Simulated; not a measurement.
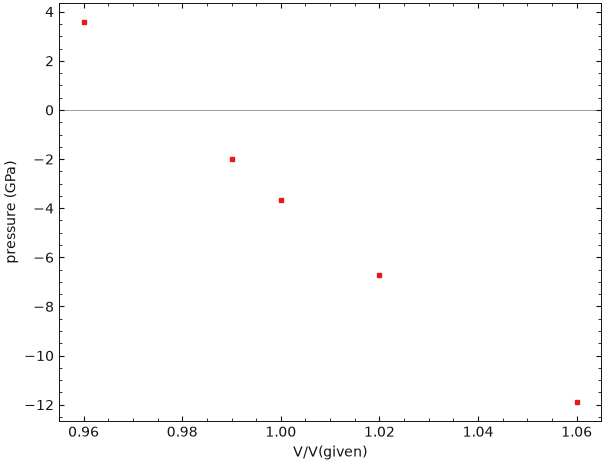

Plotted: pressure against V/V(given).

Computed with an electronic-structure code: periodic Kohn-Sham DFT of a crystal at fixed atoms, scaled to the stated factor times the given cell; pressure positive in compression. Level: LDA.

Question: For which of these solids was it computed?
A. ScGa₃, Pm-3m (No. 221), 17.2 Å³/atom
B. WS₂, R3m (No. 160), 17.7 Å³/atom
C. SnS₂, P-3m1 (No. 164), 20.5 Å³/atom

Answer: B, WS₂: pressure from −11.9 GPa to 3.6 GPa. The others give: SnS₂, pressure from −0.3 GPa to 11.0 GPa; ScGa₃, pressure from −7.867 GPa to −0.739 GPa.

For ScGa₃, limits of the calculation: PAW files made with PBE; no gap: field gradients move with the k mesh; the volumes run don't bracket the minimum of the energy, so any equilibrium value is extrapolated.

For SnS₂, limits of the calculation: field gradient without spin-orbit coupling on heavy atoms; the atomic fractions, and in a volume scan the shape, are frozen while scaling, which makes layered, chain and framework solids too stiff.

For WS₂, limits of the calculation: PAW files made with PBE; field gradient without spin-orbit coupling on heavy atoms; no spin-orbit coupling on heavy atoms; the atomic fractions, and in a volume scan the shape, are frozen while scaling, which makes layered, chain and framework solids too stiff.

Time and hardware: 14 timed runs behind this (inputs of 3 to 4 atoms) took 4.5 to 48 s of wall time each (median 6.2 s), on one thread of various Arm Neoverse and Intel Xeon processors. Launch command of the longest: `dft run input.yaml --threads 1 --pin off --max-ram 6144MiB --backend cpu --events-out ev --progress --plain --runs-dir out`. The hosts were shared with other jobs. The program was a development build.
